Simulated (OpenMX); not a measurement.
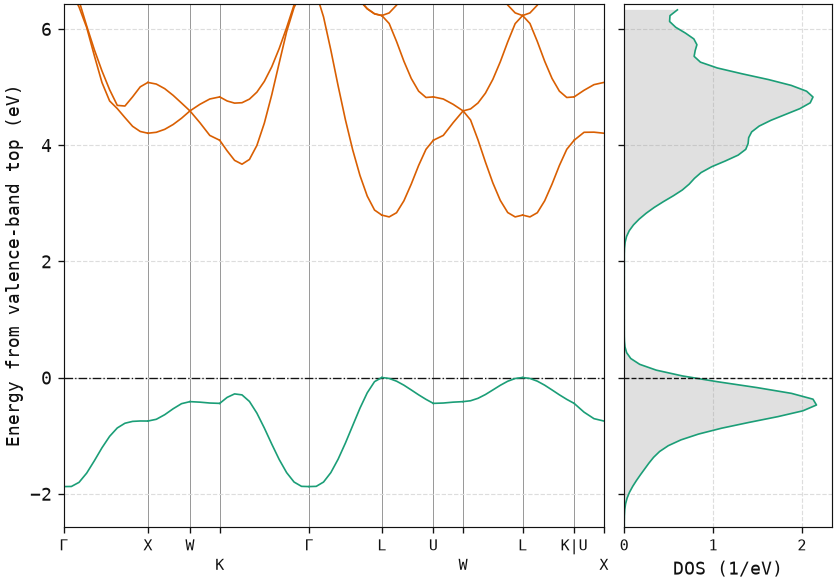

Band structure and density of states of rocksalt RbH, space group Fm-3m (No. 225), 2 atoms in the primitive cell. Level of theory: LDA, OpenMX 2013 LDA set, Rb11.0-s2p2d1, H5.0-s2, grid cutoff 300 Ry, no spin polarisation, no spin-orbit coupling, 9×9×9 k mesh; code OpenMX. Energies are counted from the top of the valence band. The curve is built from the levels of the k mesh with Gaussians 0.55 eV wide, which also blur the band edges; small ripples come from the mesh.

The bands leave a gap. The gap along this path is 2.76 eV, from the valence-band top at L to the conduction-band bottom between L and U; the smallest direct gap, between L and U, is only slightly larger at 2.78 eV. The top valence level at L is a single band, not degenerate (spin aside). The direct gaps are 4.95 eV at X, 4.53 eV at U and 2.79 eV at L. Within the window shown, the tallest peak of the filled states lies 0.5 eV under the valence-band top, at about 2.2 states per eV and cell.

The basis of atomic orbitals isn't converged, which shifts gaps and empty levels.

Time and hardware: the LDA band structure behind this (2 atoms in its input) took 1.9 min (wall time) on one thread of Arm Neoverse N1. The host was shared with other jobs, which can slow a run.
